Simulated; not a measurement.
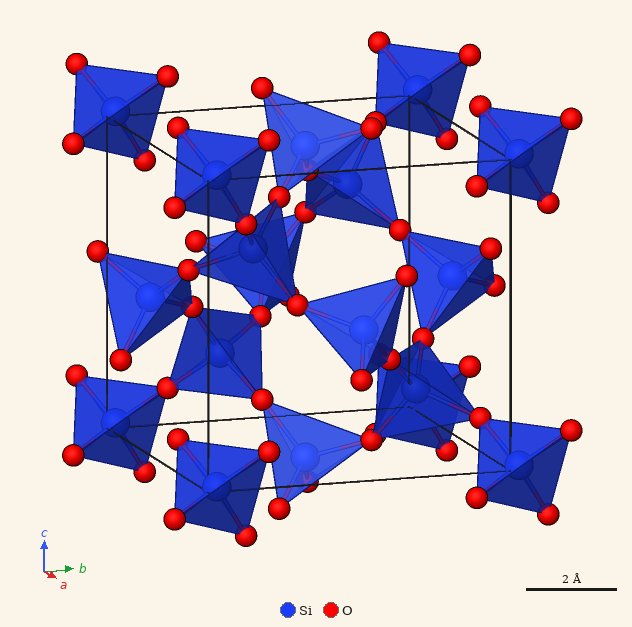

Polyhedral drawing of the structure, looking slightly off an axis. The lines enclose the conventional unit cell; boundary atoms appear with their images. Some atoms of the next cells are drawn as well.

SiO2, space group P2_13 (No. 198), a = 7.12 Å, b = 7.12 Å, c = 7.12 Å, α = 90.00°, β = 90.00°, γ = 90.00°.

Calculation details: DFT LDA, scalar-relativistic, plane waves, PAW; a kinetic-energy cutoff of 420 eV, a 4×4×4 sampling of the Brillouin zone, Gaussian smearing of 0.02 eV, no spin polarisation.

Question: How large a gap does the method give, if there is one?

Answer: An insulator at this level, with a gap of 5.57 eV on the k-mesh (the true edges may lie between mesh points, so the gap can be somewhat smaller).

The initial geometry was a structure based on an entry of the Crystallography Open Database. The cell was then strained or its atoms displaced on purpose. The atoms were relaxed in a fixed cell with the program, DFT LDA, scalar-relativistic, plane waves, PAW.

Timing: the LDA relaxation behind this (24 atoms in its input) needed 29 s of wall time on 4 threads of virtual AMD Turin (Zen 5), with a peak memory of 1 GiB. The host was shared, and the program was a development build.
